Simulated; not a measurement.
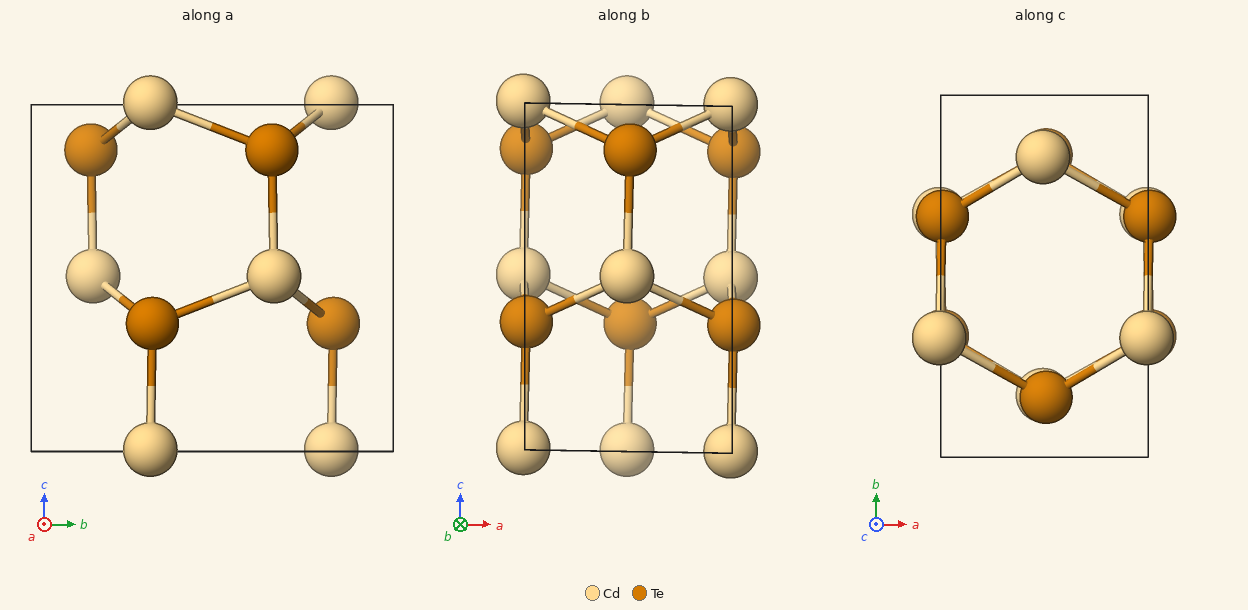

View along the a axis, along the b axis and along the c axis, drawn as a ball-and-stick model. The wireframe shows the conventional unit cell.

Edges and angles: a = 4.49 Å, b = 7.83 Å, c = 7.51 Å, α = 90.00°, β = 90.94°, γ = 90.00°.

Pairs joined by sticks: Cd–Te up to 3.42 Å (cut-off distances).

**What is the formula unit?**

CdTe. The cell holds 4 Cd, 4 Te, counting shared atoms by their share.

**State the lattice type.**

Base-centred monoclinic.

**Which space group does it belong to?**

Cc (No. 9), with Cd on 4a and Te on 4a.

**Describe the bonded network.**

The bonds build a three-dimensional framework.

The structure was taken from a structure listed in the Materials Project. The cell was then strained or its atoms displaced on purpose. It went into a calculation with the program.

At this level of theory the cell isn't at rest (compressed, at 4 GPa), so its distances can differ from those at equilibrium, the more so the softer the solid.

The PBE single point behind this (4 atoms in its input) took 39 s of wall time on one thread (processor not recorded). The program was a development build.
